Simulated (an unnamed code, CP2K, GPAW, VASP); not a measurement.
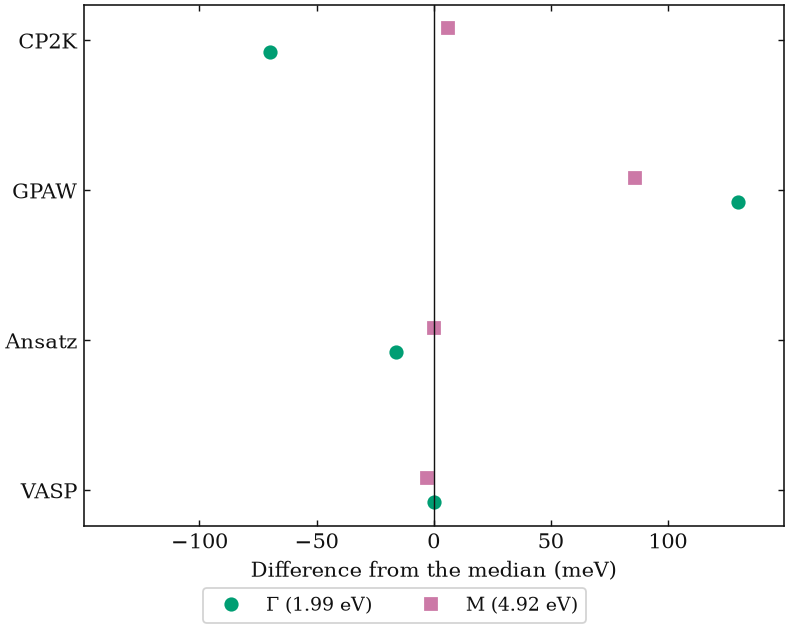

Lowest conduction level at each named k point, counted from the valence-band top at Γ, for wurtzite GaN, space group P6_3mc (No. 186), 4 atoms in the cell; a = 3.180 Å, c = 5.166 Å (hexagonal axes). Four programs ran LDA (no spin polarisation, no spin-orbit coupling) on the same cell and 10×10×5 k mesh. The plot shows each result less the median of the plane-wave runs, which the legend gives. The cell is at −4 GPa in the unnamed code.

### What spread should one expect between these programs?

The plane-wave programs (unnamed code, GPAW and VASP) agree within 147 meV at these points; their potentials differ as well, also in the shells treated as valence. CP2K departs by up to −70 meV (at Γ).

| program | kind | valence electrons | Γ (eV) | M (eV) |
| --- | --- | --- | --- | --- |
| VASP | plane waves | 36 | 1.989 | 4.914 |
| unnamed code | plane waves | 36 | 1.973 | 4.917 |
| GPAW | plane waves | 16 | 2.119 | 5.003 |
| CP2K | local basis | 36 | 1.919 | 4.923 |

Settings. VASP PAW LDA potentials, release 64 (Ga_d, N), 520 eV cutoff, Fermi-Dirac smearing of 0.05 eV (VASP 6.6.1). Unnamed-code PAW, 420 eV cutoff, Gaussian smearing of 0.1 eV (unnamed code). the program's PAW data sets (release 1.2.1) made for this functional, 800 eV cutoff, Fermi-Dirac smearing of 0.05 eV (GPAW). GTH_POTENTIALS Ga GTH-PADE-q13, N GTH-PADE-q5; TZVP-MOLOPT-PBE-GTH basis, Fermi-Dirac smearing of 0.05 eV (CP2K).

LDA, GGA and most meta-GGA functionals understate gaps. The unnamed code: the PAW data sets were made with another functional. GPAW: the potentials hold the d shell of Ga in the core, which widens gaps. CP2K: the basis of atomic orbitals isn't converged, which shifts gaps and empty levels.

How long it took:

|  | unnamed code | GPAW | VASP | CP2K |
| --- | --- | --- | --- | --- |
| wall time | 4 s | – | – | – |
| run on | 2 threads | 1 thread | 1 core | 1 thread |
| processor | Intel Xeon at 2.5 GHz (Skylake/Cascade Lake) | Arm Neoverse V2 | AMD EPYC 9R45 (Zen 5) | Arm Neoverse V2 |
| launch command | `dft run input.yaml --threads 2 --pin off --max-ram 5632MiB --backend cpu --events-out ev --progress --plain --runs-dir out` | `OMP_NUM_THREADS=1 python run.py` | `mpirun -np 1 vasp_std > vasp.out` | `OMP_NUM_THREADS=1 cp2k.psmp -i gan_bands.inp -o gan_bands.out` |

Each time is that of a single run on a host shared with other jobs, which can slow it. A time includes anything else that the run computed. The unnamed code was a development build.
